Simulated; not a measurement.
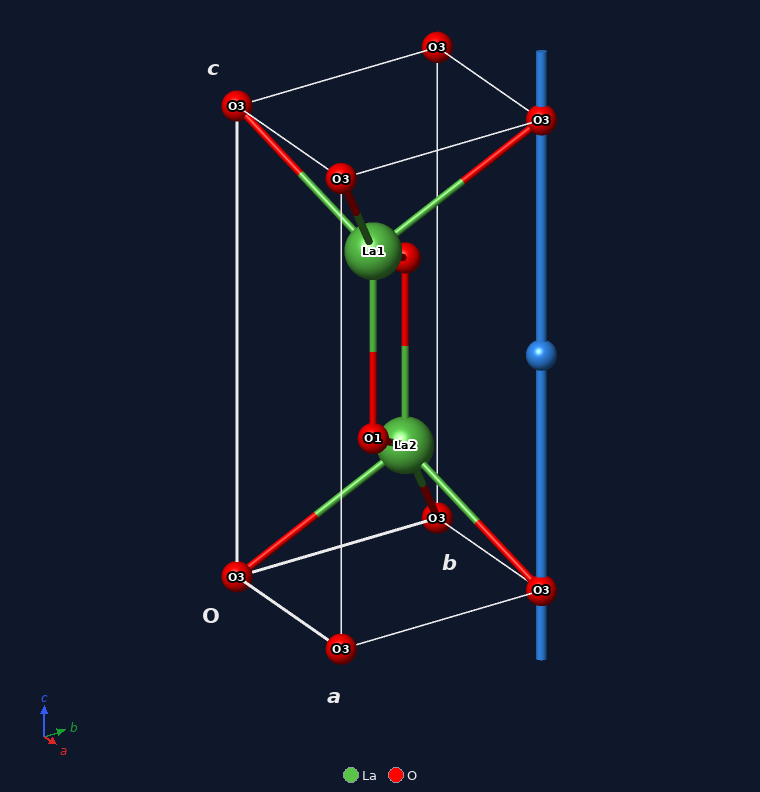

The coloured rod is the axis of a symmetry operation of the crystal, the small sphere its inversion point. Crystal: La2O3, coordinates from a relaxation with the program, DFT, PBE, plane waves, PAW. Symmetry computed with spglib at a tolerance of 0.002 Å; standard conventional cell.

a = 3.940 Å, b = 3.940 Å, c = 6.187 Å, α = 90.00°, β = 90.00°, γ = 120.00°.

```csv
atom,x,y,z
La1,0.6667,0.3333,0.7526
La2,0.3333,0.6667,0.2474
O1,0.6667,0.3333,0.3547
O2,0.3333,0.6667,0.6453
O3,0.0000,0.0000,0.0000
```

Take the operation x, y, z → y, −x+y+1, −z+1.

Q: What kind of operation is it, and where does it lie?

A: It is a −3 rotoinversion axis with its inversion point at (1, 1, 1/2), along [0 0 1].

Q: Onto which atom does it carry each atom (up to whole multiples of a, b and c)?

A: La1 → La2, La2 → La1, O1 → O2, O2 → O1, O3 → O3.

Q: What is the crystal's space group?

A: P-3m1, No. 164.

The PBE relaxation behind this (5 atoms in its input) took 29 s on 2 threads of AMD EPYC 7R13 (Zen 3), with a peak memory of 0.67 GiB. The host was shared, so the time is rough. The program was a development build.
